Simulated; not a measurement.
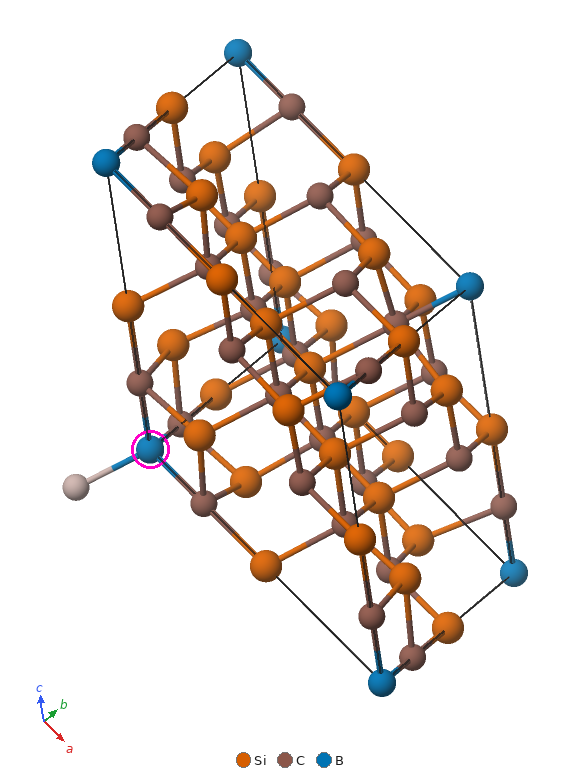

Ball-and-stick drawing of the structure, looking slightly off an axis. Lines trace the edges of the simulation cell. The neighbours of the ringed atom that lie outside the box are added in fainter colours.

The cell measures a = 7.59 Å, b = 7.59 Å, c = 7.59 Å, α = 109.47°, β = 109.47°, γ = 109.47°.

The composition is Si16BC16.

What are the neighbours of Si?

Answer. Four C in a distorted tetrahedral arrangement at about 1.9 to 2.0 Å.

Describe the circled atom and its bonds.

Answer. It is the only boron atom in the cell, bonded to four C in a tetrahedral arrangement at about 1.8 Å.

What is the topology of the bonding, in broad terms?

Answer. The bonds build a three-dimensional framework.

The model was built from a structure listed in the Materials Project, repeated into a supercell with a point defect put in. Later steps of the study changed the cell or its atoms. The atoms were relaxed in a fixed cell with the program, DFT PBE, scalar-relativistic, plane waves, PAW.

Cost: the PBE relaxation behind this (33 atoms in its input) needed 48 s (wall time) on 4 threads of Arm Neoverse V1, with a peak memory of 0.91 GiB. Command: `dft run input.yaml --threads 4 --pin off --max-ram 10240MiB --backend cpu --events-out ev --progress --plain --runs-dir out`. The host was shared, and the program was a development build.
